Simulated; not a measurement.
Here is a crystal structure:

```xyz
4
Lattice="4.0213 0.0000 0.0000 0.0000 4.0213 0.0000 0.0000 0.0000 2.8343" Properties=species:S:1:pos:R:3 pbc="T T T"
Fe    2.0106    2.0106    0.0000
Fe    2.0106    0.0000    1.4172
Fe    0.0000    2.0106    1.4172
Co    0.0000    0.0000    0.0000
```

Before looking at a picture, describe the arrangement of atoms.

The solid is Fe₃Co. The structure has P4/mmm (No. 123) symmetry and a primitive tetragonal lattice. In the cell are 3 Fe, 1 Co, which makes 1 formula unit. Co sits among eight Fe in a cubic arrangement at 2.46 Å. Fe takes two kinds of site: 1c with eight Fe in a cubic arrangement at 2.46 Å; 2e with four Fe and four Co in a cubic arrangement (2.46 Å to Fe, 2.46 Å to Co). Not all metal-metal contacts are counted. The bonds build a three-dimensional framework.

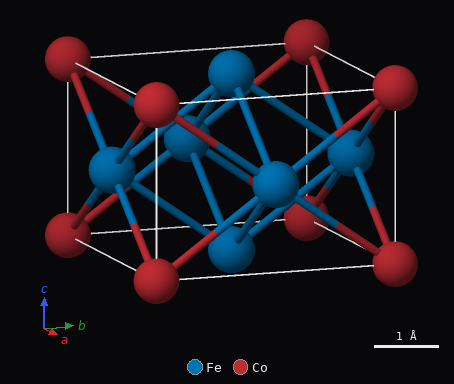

View slightly off an axis, drawn as a ball-and-stick model. The parallelepiped is the conventional unit cell. Colours: iron blue, cobalt red.

The starting point was a structure listed in the Materials Project. It was relaxed with DFT r2SCAN, scalar-relativistic, plane waves, PAW.

Cost: the r2SCAN cell relaxation behind this (4 atoms in its input) needed 7.6 min (wall time) on one thread of Intel Xeon Platinum 8488C (Sapphire Rapids), with a peak memory of 1.3 GiB. The host was shared with other jobs. The program was a development build.
